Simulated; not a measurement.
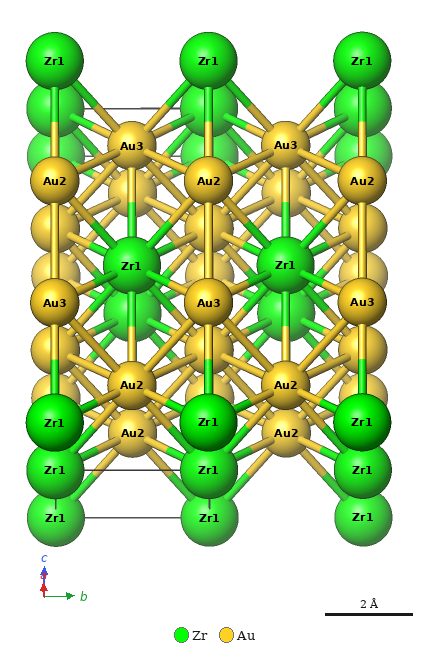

Reference structure: solid ZrAu2 (set up in I4/mmm) in its unrelaxed database cell. A ball-and-stick model of the conventional cell (2 times the calculation's cell), repeated 2 × 2 × 1 with one cell outlined, seen from a free direction. Lengths and directions refer to the drawn axes.

The calculation used DFT PBE, scalar-relativistic, plane waves, PAW. Set-up: plane-wave cutoff 420 eV; k-point mesh 16 × 16 × 16; occupations gaussian; smearing width 0.1 eV; no spin polarisation.

The variant: The cell is strained by −2.8 % along c and +3.2 % across it (volume +3.5 %) and the Au atoms are displaced by 0.12 Å relative to the cell: Au3 0.12 Å along −c. No relaxation follows.

The input:
```yaml
crystal:
  lattice:
    - [-1.8424198421, 1.8424198421, 4.2920135754]
    - [1.8424198421, -1.8424198421, 4.2920135754]
    - [1.8424198421, 1.8424198421, -4.2920135754]
  atoms:
    - { symbol: Zr, position: [0.0, 0.0, 0.0] }
    - { symbol: Au, position: [0.6821869136, 0.6821869136, 0.0] }
    - { symbol: Au, position: [0.3178130864, 0.3178130864, 0.0] }
basis:
  ecutwfc: 420
kpoints:
  mp_grid: { grid: [16, 16, 16] }
hamiltonian:
  xc: pbe
scf:
  occupations: { method: gaussian, width: 0.1 }
output:
  forces: true
  stress: true
  eigenvalues: true
  write_density: true
  write_potential: true
  elf: true
  volumetric_format: npy
```

Run as
```bash
dft run input.yaml --threads 1 --pin off --max-ram 1331MiB --backend cpu --events-out ev --progress --plain --runs-dir out
```

### What does the calculation give for the changed structure?

Among the bonded contacts that change: Au–Zr 2.930 → 2.728 to 3.039 Å, Au–Au 2.973 → 3.128 Å, Au–Au 2.908 → 2.854 Å. The space group stays I4/mmm (No. 139). The energy rises by 82.4 meV per atom. The pressure goes from 2.4 to 0.0 GPa. The principal stresses (compression positive) are 7.3 GPa along c and −3.6 GPa across it. The largest forces, 1.5 eV/Å, act on Au2 and Au3; on Au2 it points along −c. The forces point straight back along the displacements (cosine −1.00). Both are metals.

Drawn alike, the variant:

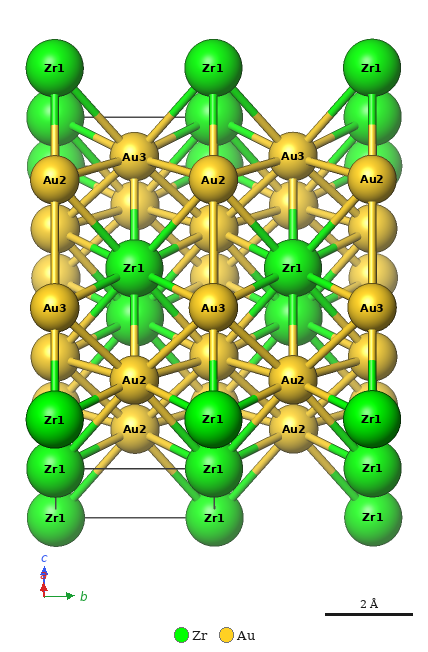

Of two timed runs behind this (PBE single point; inputs of 3 atoms), the shorter took 20 s of wall time and the longer 41 s, on one thread (processor not recorded). The program was a development build.
